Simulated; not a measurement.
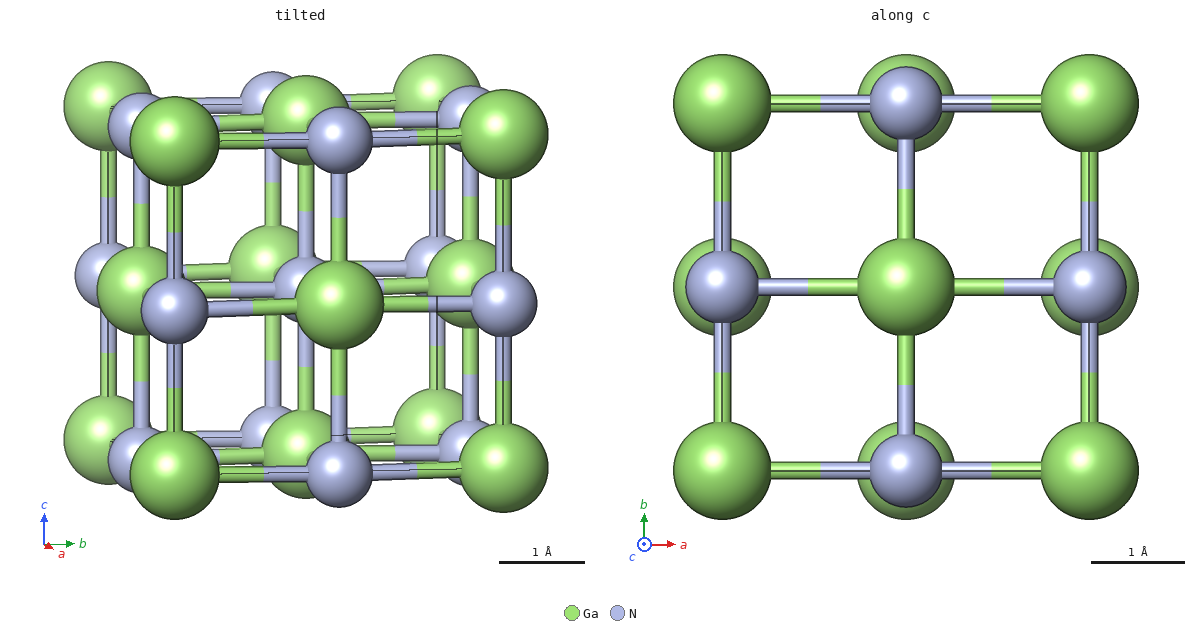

Ball-and-stick model, viewed slightly off an axis and along the c axis. One drawn cell (a repeat of the simulation cell) is framed, with atoms on its boundary repeated. Cell: a = 3.985 Å, b = 3.985 Å, c = 3.985 Å, α = 90.00°, β = 90.00°, γ = 90.00°.

The solid is GaN. Strictly the space group is I4mm (No. 107, within 0.01 Å). It is a distorted form of a face-centred cubic structure, space group Fm-3m (No. 225) within 0.25 Å: rock salt (NaCl type). The cell comprises 4 formula units: 4 Ga, 4 N. About every Ga there are six N in an octahedral arrangement at about 2.0 Å. The coordination shell of N holds six Ga in an octahedral arrangement at about 2.0 Å. The bonds build a three-dimensional framework.

It goes back to a structure as deposited in the Crystallography Open Database. The cell was then strained or its atoms displaced on purpose. A calculation with the program used it as input.

At this level of theory the run's own cell isn't at rest (compressed, at 69 GPa), so its distances can differ from those at equilibrium, the more so the softer the solid.

Run time: the run behind this (2 atoms in its input) took 39 s (wall time) on one thread of AMD EPYC 7R43 (Zen 3), with a peak memory of 0.5 GiB. Launch command: `dft run input.yaml --threads 1 --pin off --max-ram 2048MiB --backend cpu --events-out ev --progress --plain --runs-dir out`. The host was shared, and the program was a development build.
